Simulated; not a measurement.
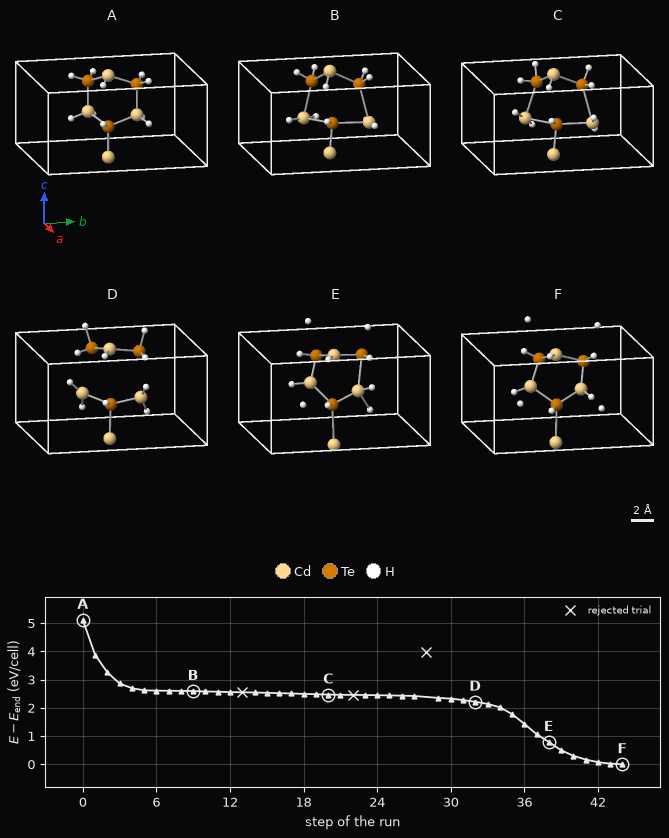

Frames of a relaxation of a wire of composition Cd3Te3H10, marked on the history of the run. A ball-and-stick model of the cell of the calculation, with the vacuum cut short, seen slightly off an axis.

Case: wire along [0 0 1], 6 atoms a period, capped with H.

Computed with DFT PBE, scalar-relativistic, plane waves, PAW. Settings: plane-wave cutoff 420 eV; k-point mesh 1 × 1 × 5; occupations gaussian; smearing width 0.05 eV; no spin polarisation; cell relaxed at fixed a, b, alpha, beta, gamma; force threshold 0.02 eV/Å; at most 45 steps.

Q: What happens along the run?

A: The relaxation stopped without meeting its thresholds, so the last structure isn't shown to be converged. It used up its limit of 45 steps. The energy falls by 5.120 eV per cell of the calculation in 41 accepted moves (44 points after the start). The largest force component goes from 0.81 to 0.52 eV/Å. The line search rejected the trial steps at points 13, 22, 28 of the run, counted from 0. The largest move relative to the layer's centre is that of an H atom, 2.58 Å. By element the largest moves are H 2.58 Å, Te 1.12 Å, Cd 0.95 Å. Along the periodic axis the drawn cell goes c 7.665 → 8.248 Å (+7.6 %). Some distances before and after: H–H 3.667 → 0.738 Å, H–H 3.667 → 0.770 Å, H–Te 1.660 → 3.773 Å, H–Te 1.660 → 3.630 Å. New near contacts form: H–H (3.67 → 0.74 Å), H–H (3.67 → 0.77 Å). Near contacts open: Cd–H (1.70 → 3.12 Å), Cd–H (1.70 → 3.21 Å), H–Te (1.66 → 3.63 Å), H–Te (1.66 → 3.77 Å). Among the angles between lasting bonds that change: Cd–Te–H 109.6° → 79.3°, Cd–Te–Cd 109.6° → 85.9°, Te–Cd–H 109.6° → 86.8°. From step 0 to 9: Cd atoms move most (1.10 Å), energy −2.522 eV per cell of the calculation. From step 9 to 20: H atoms move most (0.93 Å), energy −0.125 eV per cell of the calculation. From step 20 to 32: a Cd atom moves most (1.06 Å), energy −0.256 eV per cell of the calculation. From step 32 to 38: a Cd atom moves most (1.15 Å), energy −1.425 eV per cell of the calculation. From step 38 to 44: an H atom moves most (0.93 Å), energy −0.792 eV per cell of the calculation.

Timing: a run of the PBE cell relaxation behind this (16 atoms in its input) lasted 5.9 min of wall time on 4 threads of Intel Xeon Platinum 8488C (Sapphire Rapids), with a peak memory of 2.2 GiB. The command was `dft run input.yaml --threads 4 --pin off --max-ram 11264MiB --backend cpu --events-out ev --progress --plain --runs-dir out`. The host was shared, and the program was a development build.
